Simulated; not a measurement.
Here is a crystal structure:

```cif
data_structure
_symmetry_space_group_name_H-M 'P 1'
_symmetry_Int_Tables_number 1
_cell_length_a 12.1351
_cell_length_b 3.0158
_cell_length_c 5.7510
_cell_angle_alpha 90.000
_cell_angle_beta 103.743
_cell_angle_gamma 90.000
_cell_volume 204.44
loop_
_atom_site_label
_atom_site_type_symbol
_atom_site_fract_x
_atom_site_fract_y
_atom_site_fract_z
_atom_site_occupancy
Ga1 Ga 0.34111 0.00000 0.68569 1
Ga2 Ga 0.15889 0.50000 0.31431 1
Ga3 Ga 0.40930 0.50000 0.20494 1
Ga4 Ga 0.09070 0.00000 0.79506 1
O1 O 0.00357 0.50000 0.74420 1
O2 O 0.49643 0.00000 0.25580 1
O3 O 0.32692 0.50000 0.43780 1
O4 O 0.17308 0.00000 0.56220 1
O5 O 0.16569 0.00000 0.10935 1
O6 O 0.33431 0.50000 0.89065 1
Ga5 Ga 0.84111 0.50000 0.68569 1
Ga6 Ga 0.65889 0.00000 0.31431 1
Ga7 Ga 0.90930 0.00000 0.20494 1
Ga8 Ga 0.59070 0.50000 0.79506 1
O7 O 0.50357 0.00000 0.74420 1
O8 O 0.99643 0.50000 0.25580 1
O9 O 0.82692 0.00000 0.43780 1
O10 O 0.67308 0.50000 0.56220 1
O11 O 0.66569 0.50000 0.10935 1
O12 O 0.83431 0.00000 0.89065 1
```

> What does this file describe?

The solid is Ga$_{2}$O$_{3}$. It belongs to space group C2/m (No. 12) and has a base-centred monoclinic lattice. In the cell are 8 Ga, 12 O, which makes 4 formula units. Ga takes two kinds of site: 4i with six O in a distorted octahedral arrangement at 1.92 to 2.05 Å; 4i with four O in a distorted tetrahedral arrangement at 1.82 to 1.85 Å. O takes three kinds of site: 4i with three Ga in a distorted trigonal planar arrangement at 1.82 to 1.92 Å; 4i with four Ga in a distorted tetrahedral arrangement at 1.85 to 2.05 Å; 4i with three Ga at 1.82 to 1.93 Å. The bonds build a three-dimensional framework.

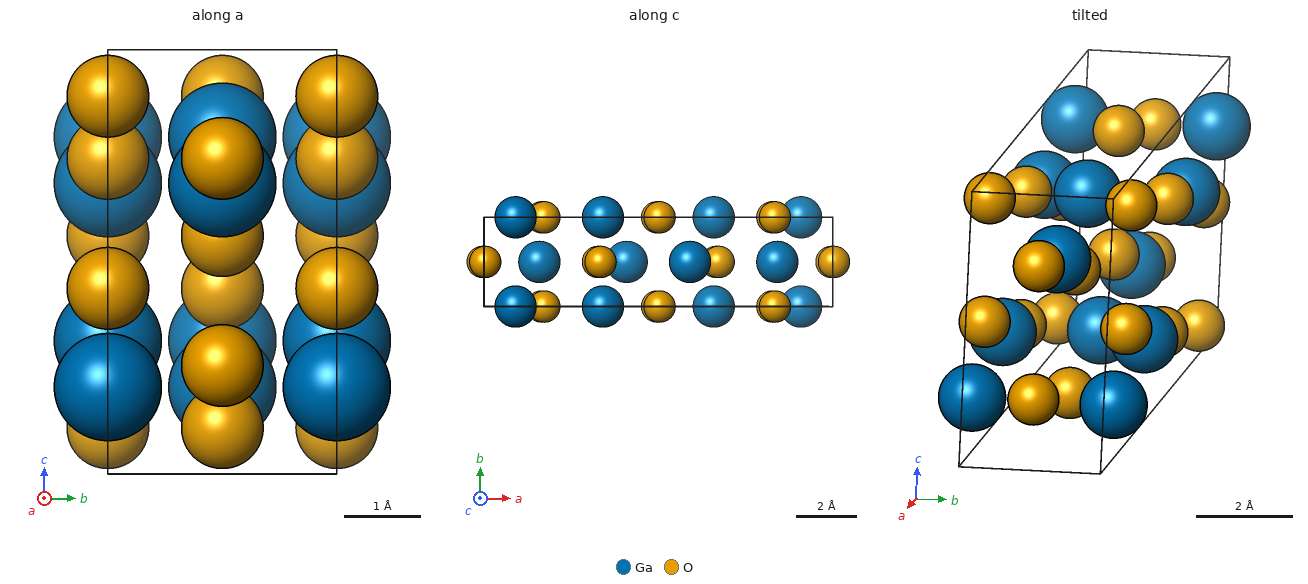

The figure gives a spheres-only picture of the atoms, viewed along the a axis, along the c axis and slightly off an axis. The conventional unit cell is outlined; an atom on or near a face, edge or corner is repeated at each equivalent position.

Its origin is a structure based on an entry of the Materials Project. Cell shown after relaxation with DFT LDA, scalar-relativistic, plane waves, PAW.

Time and hardware: a run of the LDA cell relaxation behind this (10 atoms in its input) needed 2.2 min of wall time on 8 threads of Intel Xeon at 2.1 GHz (Emerald Rapids), with a peak memory of 1.1 GiB. Command: `dft run input.yaml --threads 8 --pin off --max-ram 20480MiB --backend cpu --events-out ev --progress --plain --runs-dir out`. The host was shared with other jobs. The program was a development build.
